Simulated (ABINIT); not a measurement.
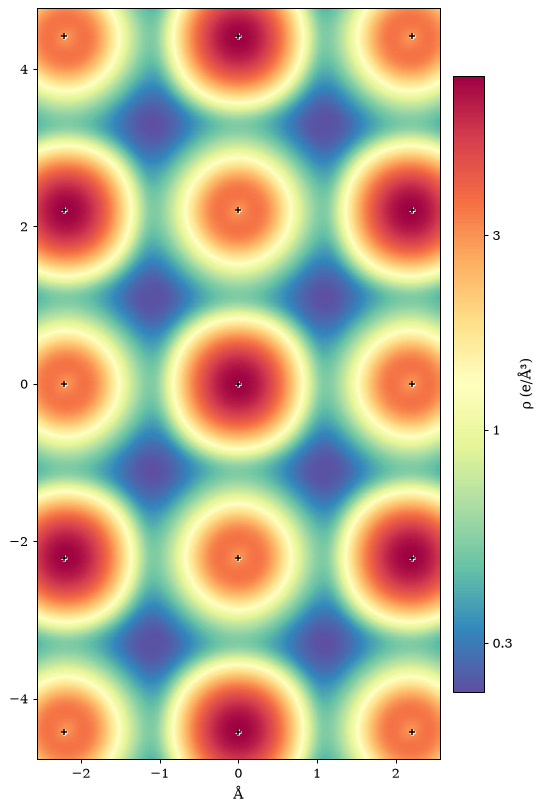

The valence pseudo-density on a plane through atoms (crosses mark nuclei in the plane).

Computed with Kohn-Sham DFT of a periodic cell, PBE, JTH PAW PBE v2.0 (ABINIT 10.8.3).

Candidates:
A. TaN, a = 4.42 Å, b = 4.42 Å, c = 4.42 Å, α = 90.00°, β = 90.00°, γ = 90.00°. Space group Fm-3m; a cell that goes back to a database of computed crystals (as listed there, or changed since), not necessarily the ambient phase.
B. CaF₂, a = 5.46 Å, b = 5.46 Å, c = 5.46 Å, α = 90.00°, β = 90.00°, γ = 90.00°. Space group Fm-3m.

Which candidate gave the map?

Answer. Candidate A: TaN on the (001) plane of the conventional cell, which holds Ta and N. Ta–N (2.21 Å): ρ is about 0.52 e/Å³ halfway. Ta–Ta (3.13 Å): the density is about 0.23 e/Å³ at the midpoint.

Time and hardware: of two timed runs behind this (PBE single point; inputs of 2 to 3 atoms), the shorter took 19 s of wall time and the longer 31 s, on one thread of Arm Neoverse V2. The hosts were shared with other jobs, which can slow a run.
